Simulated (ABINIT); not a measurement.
Geometry relaxation, with input and output: Li$_{3}$ClO (part 2 of 2)

Continued. System: Li$_{3}$ClO (5 atoms in the cell). Method: Kohn-Sham DFT of a periodic cell, PBE, JTH PAW PBE v2.0, no spin polarisation (ABINIT 10.8.3); cutoff 680.28 eV, 5×5×5 k-mesh, fermi-dirac of 0.05 eV. The structure derives from a Materials Project entry.

### Output, continued
```
---OUTPUT-----------------------------------------------------------------------

 Cartesian coordinates (xcart) [bohr]
  0.00000000000000E+00  0.00000000000000E+00  0.00000000000000E+00
  3.69050972800428E+00  3.69050972800428E+00  3.69050972800428E+00
  3.69050972800428E+00  3.69050972800428E+00  0.00000000000000E+00
  3.69050972800428E+00  0.00000000000000E+00  3.69050972800428E+00
  0.00000000000000E+00  3.69050972800428E+00  3.69050972800428E+00
 Reduced coordinates (xred)
  0.00000000000000E+00  0.00000000000000E+00  0.00000000000000E+00
  5.00000000000000E-01  5.00000000000000E-01  5.00000000000000E-01
  5.00000000000000E-01  5.00000000000000E-01  0.00000000000000E+00
  5.00000000000000E-01  0.00000000000000E+00  5.00000000000000E-01
  0.00000000000000E+00  5.00000000000000E-01  5.00000000000000E-01
 Cartesian forces (fcart) [Ha/bohr]; max,rms= 0.00000E+00 0.00000E+00 (free atoms)
 -0.00000000000000E+00 -0.00000000000000E+00 -0.00000000000000E+00
 -0.00000000000000E+00 -0.00000000000000E+00 -0.00000000000000E+00
 -0.00000000000000E+00 -0.00000000000000E+00 -0.00000000000000E+00
 -0.00000000000000E+00 -0.00000000000000E+00 -0.00000000000000E+00
 -0.00000000000000E+00 -0.00000000000000E+00 -0.00000000000000E+00
 Gradient of E wrt nuclear positions in reduced coordinates (gred)
  0.00000000000000E+00  0.00000000000000E+00  0.00000000000000E+00
  0.00000000000000E+00  0.00000000000000E+00  0.00000000000000E+00
  0.00000000000000E+00  0.00000000000000E+00  0.00000000000000E+00
  0.00000000000000E+00  0.00000000000000E+00  0.00000000000000E+00
  0.00000000000000E+00  0.00000000000000E+00  0.00000000000000E+00
 Scale of Primitive Cell (acell) [bohr]
  7.38101945600857E+00  7.38101945600857E+00  7.38101945600857E+00
 Real space primitive translations (rprimd) [bohr]
  7.38101945600857E+00  0.00000000000000E+00  0.00000000000000E+00
  0.00000000000000E+00  7.38101945600857E+00  0.00000000000000E+00
  0.00000000000000E+00  0.00000000000000E+00  7.38101945600857E+00
 Unitary Cell Volume (ucvol) [Bohr^3]=  4.02113867190452E+02
 Angles (23,13,12)= [degrees]
  9.00000000000000E+01  9.00000000000000E+01  9.00000000000000E+01
 Lengths [Bohr]
  7.38101945600857E+00  7.38101945600857E+00  7.38101945600857E+00
 Stress tensor in cartesian coordinates (strten) [Ha/bohr^3]
  1.78204324089255E-05  0.00000000000000E+00  0.00000000000000E+00
  0.00000000000000E+00  1.78204324089238E-05  0.00000000000000E+00
  0.00000000000000E+00  0.00000000000000E+00  1.78204324089238E-05
 Total energy (etotal) [Ha]= -5.40951618554399E+01

 Difference of energy with previous step (new-old):
           Absolute (Ha)=-1.48333E-05
           Relative     =-2.74208E-07

--- Iteration: ( 3/50) Internal Cycle: (1/1)
--------------------------------------------------------------------------------

---SELF-CONSISTENT-FIELD CONVERGENCE--------------------------------------------

--- !BeginCycle
iteration_state: {dtset: 1, itime: 3, icycle: 1, }
solver: {iscf: 17, nstep: 80, nline: 4, wfoptalg: 10, }
tolerances: {tolvrs: 1.00E-10, }
...

     iter   Etot(hartree)      deltaE(h)  residm     nres2
 ETOT  1  -54.096168221103    -5.410E+01 2.239E-02 5.241E-01
 ETOT  2  -54.095856029593     3.122E-04 9.126E-06 5.111E-01
 ETOT  3  -54.095194362439     6.617E-04 3.215E-05 1.621E-02
 ETOT  4  -54.095197127497    -2.765E-06 1.389E-04 1.062E-03
 ETOT  5  -54.095197280295    -1.528E-07 1.047E-05 1.942E-04
 ETOT  6  -54.095197735141    -4.548E-07 8.009E-06 3.609E-05
 ETOT  7  -54.095197825103    -8.996E-08 1.555E-05 2.338E-06
 ETOT  8  -54.095197837433    -1.233E-08 2.259E-05 4.781E-08
 ETOT  9  -54.095197838303    -8.694E-10 2.188E-05 1.634E-08
 ETOT 10  -54.095197838297     5.642E-12 2.490E-05 4.066E-09
 ETOT 11  -54.095197838292     5.564E-12 2.561E-05 3.577E-10
 ETOT 12  -54.095197838291     1.279E-13 2.645E-05 9.477E-12

 At SCF step   12       nres2   =  9.48E-12 < tolvrs=  1.00E-10 =>converged.

 Cartesian components of stress tensor (hartree/bohr^3)
  sigma(1 1)= -8.91421914E-08  sigma(3 2)=  0.00000000E+00
  sigma(2 2)= -8.91421914E-08  sigma(3 1)=  0.00000000E+00
  sigma(3 3)= -8.91421914E-08  sigma(2 1)=  0.00000000E+00

--- !ResultsGS
iteration_state: {dtset: 1, itime: 3, icycle: 1, }
comment   : Summary of ground state results
lattice_vectors:
- [  7.3556875,   0.0000000,   0.0000000, ]
- [  0.0000000,   7.3556875,   0.0000000, ]
- [  0.0000000,   0.0000000,   7.3556875, ]
lattice_lengths: [   7.35569,    7.35569,    7.35569, ]
lattice_angles: [ 90.000,  90.000,  90.000, ] # degrees, (23, 13, 12)
lattice_volume:   3.9798785E+02
convergence: {deltae:  1.279E-13, res2:  9.477E-12, residm:  2.645E-05, diffor: null, }
etotal    :  -5.40951978E+01
entropy   :   0.00000000E+00
fermie    :   1.34635640E-01
cartesian_stress_tensor: # hartree/bohr^3
- [ -8.91421914E-08,   0.00000000E+00,   0.00000000E+00, ]
- [  0.00000000E+00,  -8.91421914E-08,   0.00000000E+00, ]
- [  0.00000000E+00,   0.00000000E+00,  -8.91421914E-08, ]
pressure_GPa:   2.6227E-03
xred      :
- [  0.0000E+00,   0.0000E+00,   0.0000E+00, Cl]
- [  5.0000E-01,   5.0000E-01,   5.0000E-01,  O]
- [  5.0000E-01,   5.0000E-01,   0.0000E+00, Li]
- [  5.0000E-01,   0.0000E+00,   5.0000E-01, Li]
- [  0.0000E+00,   5.0000E-01,   5.0000E-01, Li]
cartesian_forces: # hartree/bohr
- [ -0.00000000E+00,  -0.00000000E+00,  -0.00000000E+00, ]
- [ -0.00000000E+00,  -0.00000000E+00,  -0.00000000E+00, ]
- [ -0.00000000E+00,  -0.00000000E+00,  -0.00000000E+00, ]
- [ -0.00000000E+00,  -0.00000000E+00,  -0.00000000E+00, ]
- [ -0.00000000E+00,  -0.00000000E+00,  -0.00000000E+00, ]
force_length_stats: {min:   0.00000000E+00, max:   0.00000000E+00, mean:   0.00000000E+00, }
...

 Integrated electronic density in atomic spheres:
 ------------------------------------------------
 Atom  Sphere_radius  Integrated_density
    1        1.80365          4.40282902
    2        1.41465          4.56025922
    3        1.60265          2.09287956
    4        1.60265          2.09287956
    5        1.60265          2.09287956

---OUTPUT-----------------------------------------------------------------------

 Cartesian coordinates (xcart) [bohr]
  0.00000000000000E+00  0.00000000000000E+00  0.00000000000000E+00
  3.67784375152928E+00  3.67784375152928E+00  3.67784375152928E+00
  3.67784375152928E+00  3.67784375152928E+00  0.00000000000000E+00
  3.67784375152928E+00  0.00000000000000E+00  3.67784375152928E+00
  0.00000000000000E+00  3.67784375152928E+00  3.67784375152928E+00
 Reduced coordinates (xred)
  0.00000000000000E+00  0.00000000000000E+00  0.00000000000000E+00
  5.00000000000000E-01  5.00000000000000E-01  5.00000000000000E-01
  5.00000000000000E-01  5.00000000000000E-01  0.00000000000000E+00
  5.00000000000000E-01  0.00000000000000E+00  5.00000000000000E-01
  0.00000000000000E+00  5.00000000000000E-01  5.00000000000000E-01
 Cartesian forces (fcart) [Ha/bohr]; max,rms= 0.00000E+00 0.00000E+00 (free atoms)
 -0.00000000000000E+00 -0.00000000000000E+00 -0.00000000000000E+00
 -0.00000000000000E+00 -0.00000000000000E+00 -0.00000000000000E+00
 -0.00000000000000E+00 -0.00000000000000E+00 -0.00000000000000E+00
 -0.00000000000000E+00 -0.00000000000000E+00 -0.00000000000000E+00
 -0.00000000000000E+00 -0.00000000000000E+00 -0.00000000000000E+00
 Gradient of E wrt nuclear positions in reduced coordinates (gred)
  0.00000000000000E+00  0.00000000000000E+00  0.00000000000000E+00
  0.00000000000000E+00  0.00000000000000E+00  0.00000000000000E+00
  0.00000000000000E+00  0.00000000000000E+00  0.00000000000000E+00
  0.00000000000000E+00  0.00000000000000E+00  0.00000000000000E+00
  0.00000000000000E+00  0.00000000000000E+00  0.00000000000000E+00
 Scale of Primitive Cell (acell) [bohr]
  7.35568750305856E+00  7.35568750305856E+00  7.35568750305856E+00
 Real space primitive translations (rprimd) [bohr]
  7.35568750305856E+00  0.00000000000000E+00  0.00000000000000E+00
  0.00000000000000E+00  7.35568750305856E+00  0.00000000000000E+00
  0.00000000000000E+00  0.00000000000000E+00  7.35568750305856E+00
 Unitary Cell Volume (ucvol) [Bohr^3]=  3.97987847852508E+02
 Angles (23,13,12)= [degrees]
  9.00000000000000E+01  9.00000000000000E+01  9.00000000000000E+01
 Lengths [Bohr]
  7.35568750305856E+00  7.35568750305856E+00  7.35568750305856E+00
 Stress tensor in cartesian coordinates (strten) [Ha/bohr^3]
 -8.91421914304968E-08  0.00000000000000E+00  0.00000000000000E+00
  0.00000000000000E+00 -8.91421914378694E-08  0.00000000000000E+00
  0.00000000000000E+00  0.00000000000000E+00 -8.91421914370021E-08
 Total energy (etotal) [Ha]= -5.40951978382914E+01

 Difference of energy with previous step (new-old):
           Absolute (Ha)=-3.59829E-05
           Relative     =-6.65177E-07

 At Broyd/MD step   3, gradients are converged :
  max grad (force/stress) = 8.9142E-06 < tolmxf= 2.0000E-05 ha/bohr (free atoms)

================================================================================

 ----iterations are completed or convergence reached----

 Mean square residual over all n,k,spin=   18.380E-08; max=  26.452E-06
 reduced coordinates (array xred) for    5 atoms
       0.000000000000      0.000000000000      0.000000000000
       0.500000000000      0.500000000000      0.500000000000
       0.500000000000      0.500000000000      0.000000000000
       0.500000000000      0.000000000000      0.500000000000
       0.000000000000      0.500000000000      0.500000000000
 rms dE/dt=  0.0000E+00; max dE/dt=  0.0000E+00; dE/dt below (all hartree)
    1       0.000000000000      0.000000000000      0.000000000000
    2       0.000000000000      0.000000000000      0.000000000000
    3       0.000000000000      0.000000000000      0.000000000000
    4       0.000000000000      0.000000000000      0.000000000000
    5       0.000000000000      0.000000000000      0.000000000000

 cartesian coordinates (angstrom) at end:
    1      0.00000000000000     0.00000000000000     0.00000000000000
    2      1.94623109725094     1.94623109725094     1.94623109725094
    3      1.94623109725094     1.94623109725094     0.00000000000000
    4      1.94623109725094     0.00000000000000     1.94623109725094
    5      0.00000000000000     1.94623109725094     1.94623109725094

 cartesian forces (hartree/bohr) at end:
    1     -0.00000000000000    -0.00000000000000    -0.00000000000000
    2     -0.00000000000000    -0.00000000000000    -0.00000000000000
    3     -0.00000000000000    -0.00000000000000    -0.00000000000000
    4     -0.00000000000000    -0.00000000000000    -0.00000000000000
    5     -0.00000000000000    -0.00000000000000    -0.00000000000000
 frms,max,avg= 0.0000000E+00 0.0000000E+00   0.000E+00  0.000E+00  0.000E+00 h/b

 cartesian forces (eV/Angstrom) at end:
    1     -0.00000000000000    -0.00000000000000    -0.00000000000000
    2     -0.00000000000000    -0.00000000000000    -0.00000000000000
    3     -0.00000000000000    -0.00000000000000    -0.00000000000000
    4     -0.00000000000000    -0.00000000000000    -0.00000000000000
    5     -0.00000000000000    -0.00000000000000    -0.00000000000000
 frms,max,avg= 0.0000000E+00 0.0000000E+00   0.000E+00  0.000E+00  0.000E+00 e/A
 length scales=  7.355687503059  7.355687503059  7.355687503059 bohr
              =  3.892462194502  3.892462194502  3.892462194502 angstroms
 Fermi (or HOMO) energy (hartree) =   0.13464   Average Vxc (hartree)=  -0.33141
 Eigenvalues (hartree) for nkpt=  10  k points:
 kpt#   1, nband= 15, wtk=  0.00800, kpt=  0.0000  0.0000  0.0000 (reduced coord)
  -1.55034   -1.54786   -1.54786   -0.50748   -0.47515   -0.06194   -0.06194   -0.06194
   0.02971    0.02971    0.02971    0.22493    0.30597    0.30597    0.48107
      occupation numbers for kpt#   1
   2.00000    2.00000    2.00000    2.00000    2.00000    2.00000    2.00000    2.00000
   2.00000    2.00000    2.00000    0.00000    0.00000    0.00000    0.00000
 prteigrs : prtvol=0 or 1, do not print more k-points.

--- !EnergyTerms
iteration_state     : {dtset: 1, itime: 3, icycle: 1, }
comment             : Components of total free energy in Hartree
kinetic             :  1.89060061488784E+01
hartree             :  1.12971109037085E+01
xc                  : -9.66374599362178E+00
Ewald energy        : -3.40114029849435E+01
psp_core            :  1.46296840557531E+00
local_psp           : -3.38129554938409E+01
PAW spherical_terms : -8.27317821983014E+00
internal            : -5.40951972340742E+01
'-kT*entropy'       :  1.72280447366900E-15
total_energy        : -5.40951972340742E+01
total_energy_eV     : -1.47200530598892E+03
...

--- !EnergyTermsDC
iteration_state     : {dtset: 1, itime: 3, icycle: 1, }
comment             : '"Double-counting" decomposition of free energy'
band_energy         : -1.15142714575940E+01
Ewald energy        : -3.40114029849435E+01
psp_core            :  1.46296840557531E+00
xc_dc               : -9.61153177032731E+00
PAW spherical_terms : -4.20960031001897E-01
internal            : -5.40951978382914E+01
'-kT*entropy'       :  1.72280447366900E-15
total_energy_dc     : -5.40951978382914E+01
total_energy_dc_eV  : -1.47200532243050E+03
...

--- !EnergyTermsWithPAWCore
iteration_state     : {dtset: 1, itime: 3, icycle: 1, }
comment             : 'Components of total free energy, including PAW core contributions'
Total energy        : -5.59583094929909E+02
Total energy DC     : -5.59583095534126E+02
Total energy (eV)   : -1.52270317328592E+04
Total energy DC (eV): -1.52270317493008E+04
...

 Cartesian components of stress tensor (hartree/bohr^3)
  sigma(1 1)= -8.91421914E-08  sigma(3 2)=  0.00000000E+00
  sigma(2 2)= -8.91421914E-08  sigma(3 1)=  0.00000000E+00
  sigma(3 3)= -8.91421914E-08  sigma(2 1)=  0.00000000E+00

-Cartesian components of stress tensor (GPa)         [Pressure=  2.6227E-03 GPa]
- sigma(1 1)= -2.62265382E-03  sigma(3 2)=  0.00000000E+00
- sigma(2 2)= -2.62265382E-03  sigma(3 1)=  0.00000000E+00
- sigma(3 3)= -2.62265382E-03  sigma(2 1)=  0.00000000E+00

== END DATASET(S) ==============================================================
================================================================================

 -outvars: echo values of variables after computation  --------
            acell      7.3556875031E+00  7.3556875031E+00  7.3556875031E+00 Bohr
           etotal     -5.4095197838E+01
            fcart     -0.0000000000E+00 -0.0000000000E+00 -0.0000000000E+00
                      -0.0000000000E+00 -0.0000000000E+00 -0.0000000000E+00
                      -0.0000000000E+00 -0.0000000000E+00 -0.0000000000E+00
                      -0.0000000000E+00 -0.0000000000E+00 -0.0000000000E+00
                      -0.0000000000E+00 -0.0000000000E+00 -0.0000000000E+00
           strten     -8.9142191430E-08 -8.9142191438E-08 -8.9142191437E-08
                       0.0000000000E+00  0.0000000000E+00  0.0000000000E+00
           xangst      0.0000000000E+00  0.0000000000E+00  0.0000000000E+00
                       1.9462310973E+00  1.9462310973E+00  1.9462310973E+00
                       1.9462310973E+00  1.9462310973E+00  0.0000000000E+00
                       1.9462310973E+00  0.0000000000E+00  1.9462310973E+00
                       0.0000000000E+00  1.9462310973E+00  1.9462310973E+00
             xred      0.0000000000E+00  0.0000000000E+00  0.0000000000E+00
                       5.0000000000E-01  5.0000000000E-01  5.0000000000E-01
                       5.0000000000E-01  5.0000000000E-01  0.0000000000E+00
                       5.0000000000E-01  0.0000000000E+00  5.0000000000E-01
                       0.0000000000E+00  5.0000000000E-01  5.0000000000E-01
 Calculation completed.
```

### Trajectory as extended XYZ (Å, eV, eV/Å), 3 frames, from step=0 to step=2
```
5
Lattice="3.9083 0.0000 0.0000 0.0000 3.9083 0.0000 0.0000 0.0000 3.9083" Properties=species:S:1:pos:R:3:forces:R:3 step=0 energy=-1472.00394
Cl    0.0000    0.0000    0.0000    0.0000   0.0000   0.0000
O     1.9542    1.9542    1.9542    0.0000   0.0000   0.0000
Li    1.9542    1.9542    0.0000    0.0000   0.0000   0.0000
Li    1.9542    0.0000    1.9542    0.0000   0.0000   0.0000
Li    0.0000    1.9542    1.9542    0.0000   0.0000   0.0000
5
Lattice="3.9059 0.0000 0.0000 0.0000 3.9059 0.0000 0.0000 0.0000 3.9059" Properties=species:S:1:pos:R:3:forces:R:3 step=1 energy=-1472.00434
Cl    0.0000    0.0000    0.0000    0.0000   0.0000   0.0000
O     1.9529    1.9529    1.9529    0.0000   0.0000   0.0000
Li    1.9529    1.9529    0.0000    0.0000   0.0000   0.0000
Li    1.9529    0.0000    1.9529    0.0000   0.0000   0.0000
Li    0.0000    1.9529    1.9529    0.0000   0.0000   0.0000
5
Lattice="3.8925 0.0000 0.0000 0.0000 3.8925 0.0000 0.0000 0.0000 3.8925" Properties=species:S:1:pos:R:3:forces:R:3 step=2 energy=-1472.00532
Cl    0.0000    0.0000    0.0000    0.0000   0.0000   0.0000
O     1.9462    1.9462    1.9462    0.0000   0.0000   0.0000
Li    1.9462    1.9462    0.0000    0.0000   0.0000   0.0000
Li    1.9462    0.0000    1.9462    0.0000   0.0000   0.0000
Li    0.0000    1.9462    1.9462    0.0000   0.0000   0.0000
```

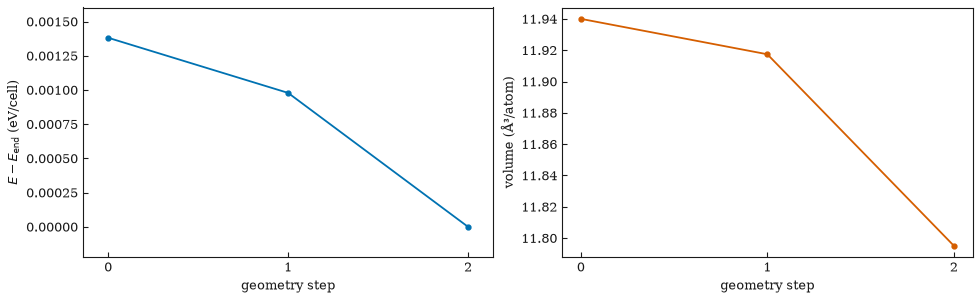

Figure 1. Progress of the relaxation, step by step (steps are counted from 0). The atoms keep their places relative to the cell (all moves are under 0.005 Å). Cell: a = b = c 3.908 → 3.892 Å (−0.4 %). Volume −1.2 %. Distances before and after: Cl1–Li3 2.764 → 2.752 Å, O2–Li3 1.954 → 1.946 Å. The space group stays Pm-3m (No. 221). Over 2 geometry steps the energy falls by 1.4 meV per cell of the calculation. All forces vanish by symmetry, so only the cell relaxes. (Atoms are counted from 1 in the order of the input.)

This output came from the following input.

### The input
```
# Pseudopotentials
pp_dirpath "./"
pseudos "Cl.GGA_PBE-JTH.xml, O.GGA_PBE-JTH.xml, Li.GGA_PBE-JTH.xml"

# Structure
acell 3.908337 3.908337 3.908337 Angstrom
rprim
     1.0000000000     0.0000000000     0.0000000000
     0.0000000000     1.0000000000     0.0000000000
     0.0000000000     0.0000000000     1.0000000000
ntypat 3
znucl 17 8 3
natom 5
typat 1 2 3 3 3
chkprim 0
chksymtnons 0
tolsym 1.0e-6
xred
            0.0            0.0            0.0
            1/2            1/2            1/2
            1/2            1/2            0.0
            1/2            0.0            1/2
            0.0            1/2            1/2

# Plane-wave basis
ecut 25.0
pawecutdg 47.0
ecutsm 0.5

# k points
kptopt 1
ngkpt 5 5 5
nshiftk 1
shiftk 0.0 0.0 0.0

# Exchange and correlation
ixc 11

# Bands and occupations
nband 15
occopt 3
tsmear 0.00183747

# SCF cycle
nstep 80
tolvrs 1.0e-10

# Output
iomode 3
prteig 0
prtebands 0
prtwf 0
prtden 0

# Relaxation
ionmov 2
optcell 2
ntime 50
tolmxf 2.0e-5
dilatmx 1.08
```

Run as:
```bash
abinit run.abi > log 2>&1
```

### Summary

```json
{"quantity": "outcome", "value": "converged"}
{"quantity": "space group (tolerance 0.01 Å)", "value": "Pm-3m (221)"}
{"quantity": "electrons treated", "value": "22"}
{"quantity": "free energy", "value": "−1472.0053 eV"}
{"quantity": "Fermi energy", "value": "3.664 eV"}
{"quantity": "gap on the k-point mesh", "value": "4.85 eV"}
{"quantity": "pressure", "value": "0.00 GPa"}
{"quantity": "final volume", "value": "58.98 Å³"}
{"quantity": "largest force (length of the vector) at the end", "value": "under 0.001 eV/Å"}
{"quantity": "final cell", "value": "a = 3.892 Å, b = 3.892 Å, c = 3.892 Å, α = 90.00°, β = 90.00°, γ = 90.00°"}
{"quantity": "hardware", "value": "1 thread of Intel Xeon @ 2.70GHz, 189 GiB of memory available, shared host"}
```
